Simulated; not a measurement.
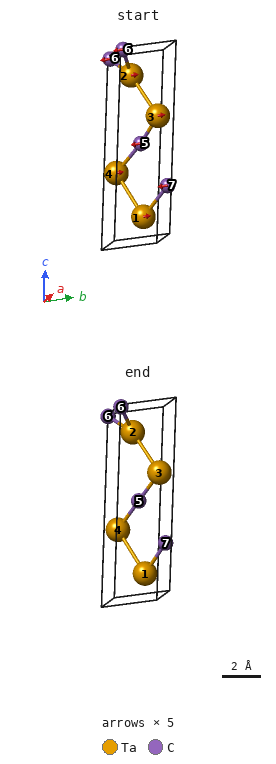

The structure of crystalline Ta4C3 (set up in P1) before (top) and after (bottom) a relaxation, at one scale. The red arrows give the displacements, magnified 5 times.

A ball-and-stick model of the cell of the calculation, reduced to other axes, seen from a free direction. Lengths and directions refer to the drawn axes.

Case: all C atoms moved 0.2 Å in one direction; relaxed back.

Method: DFT PBE, scalar-relativistic, plane waves, PAW.

The input:
```yaml
crystal:
  lattice:
    - [1.5644586582, 0.9032406274, 10.2496339428]
    - [-1.5644586582, 0.9032406274, 10.2496339428]
    - [0.0, -1.8064812548, 10.2496339428]
  atoms:
    - { symbol: Ta, position: [0.3707049183, 0.4019149815, 0.3473427299] }
    - { symbol: Ta, position: [0.6218266077, 0.6530366709, 0.5984644193] }
    - { symbol: Ta, position: [0.206893982, 0.2381040452, 0.1835317936] }
    - { symbol: Ta, position: [0.7916918323, 0.8229018955, 0.7683296439] }
    - { symbol: C, position: [0.5061045966, 0.4644911789, 0.537254181] }
    - { symbol: C, position: [0.9995699407, 0.957956523, 1.0307195251] }
    - { symbol: C, position: [0.0882081328, 0.0465947151, 0.1193577172] }
basis:
  ecutwfc: 420
kpoints:
  mp_grid: { grid: [12, 12, 12] }
hamiltonian:
  xc: pbe
scf:
  occupations: { method: gaussian, width: 0.15 }
output:
  forces: true
  stress: true
  eigenvalues: true
relax:
  adjacent_minimum: "off"
  f_tol: 0.01
  max_steps: 80
  cell: { stress_tol: 0.1 }
```

Command:
```bash
dft run input.yaml --threads 2 --pin off --max-ram 5120MiB --backend cpu --events-out ev --progress --plain --runs-dir out
```

What changed between the two?

The run was cut off at its time limit before it had confirmed the relaxation, so the last structure need not be the relaxed one. The energy falls by 0.896 eV per cell of the calculation in 6 geometry steps. The largest force component goes from 2.9 to 0.0022 eV/Å. The pressure goes from 4.65 to 0.00 GPa. The largest moves, 0.11 Å, are those of C5, C6 and C7. C6 goes along −b. Largest moves by element: C 0.11 Å, Ta 0.09 Å. The lattice vectors keep their values. Near-neighbour distances that change, for instance: Ta2–C6 2.312 → 2.153 Å, Ta3–C5 2.342 → 2.193 Å, Ta4–C7 2.387 → 2.241 Å, Ta1–C6 2.115 → 2.260 Å. Bond angles that change, for instance: Ta3–C5–Ta4 169.6° → 179.3°, Ta3–C5–Ta4 97.2° → 89.4°, Ta1–C6–Ta2 97.3° → 89.5°. The space group (tolerance 0.01 Å) goes from P1 (No. 1) to R3m (No. 160). Cost: 15 min on 2 threads of Intel(R) Xeon(R) Platinum 8259CL CPU @ 2.50GHz (Skylake/Cascade Lake), with other jobs on the host, peak memory 2.2 GiB.
